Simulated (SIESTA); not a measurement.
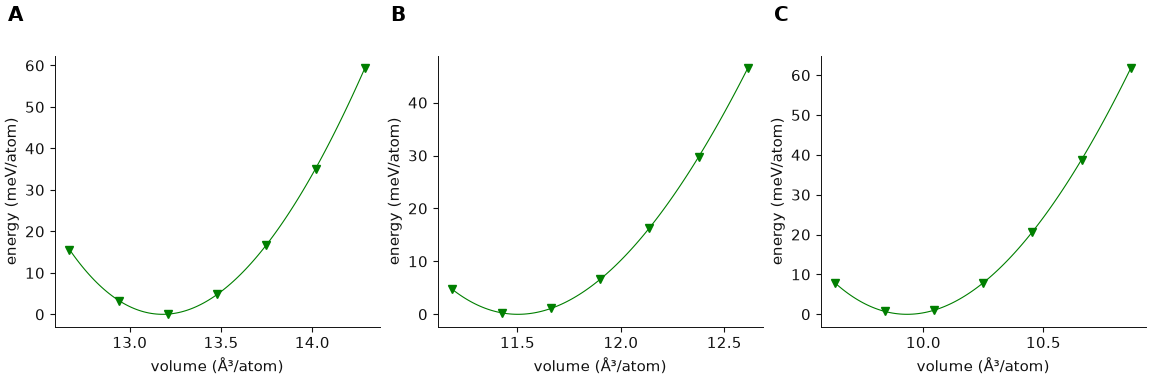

Each panel shows the energy against volume for one of these solids: Si₂W, I4/mmm (No. 139); ZnO, P6_3mc (No. 186); ZrB₂, P6/mmm (No. 191).

Computed with SIESTA 5.4.2: DFT in numerical atomic orbitals with pseudopotentials, no spin polarisation; energies at scaled volumes of the given cell, shape and fractions fixed, counted from the fit's minimum, third-order Birch-Murnaghan fit. Level: LDA.

**Which panel belongs to which solid?**

A is Si₂W (energy from 0.05 meV/atom to 59.33 meV/atom, V0 13.18 Å³/atom, B0 236 GPa); B is ZnO (energy from 0.28 meV/atom to 46.48 meV/atom, V0 11.5 Å³/atom, B0 164 GPa); C is ZrB₂ (energy from 0.74 meV/atom to 61.71 meV/atom, V0 9.932 Å³/atom, B0 264 GPa).

For Si₂W, limits of the calculation: mulliken charges of long orbitals; short basis over semicore shells; the atomic fractions, and in a volume scan the shape, are frozen while scaling, which makes layered, chain and framework solids too stiff.

For ZnO, limits of the calculation: short basis over semicore shells; valence orbitals made in semicore potential; the atomic fractions, and in a volume scan the shape, are frozen while scaling, which makes layered, chain and framework solids too stiff.

For ZrB₂, limits of the calculation: mulliken charges of long orbitals; the atomic fractions, and in a volume scan the shape, are frozen while scaling, which makes layered, chain and framework solids too stiff.

Wall-clock times, where recorded: LDA single point (6 runs, 3 atoms), 2.3 to 2.9 min each; LDA equation of state (3 runs, 3 to 4 atoms), 3.2 to 23 min each. They ran on one thread of various Arm Neoverse and Intel Xeon processors. The times give a sense of scale, and aren't a controlled comparison. The hosts were shared with other jobs.
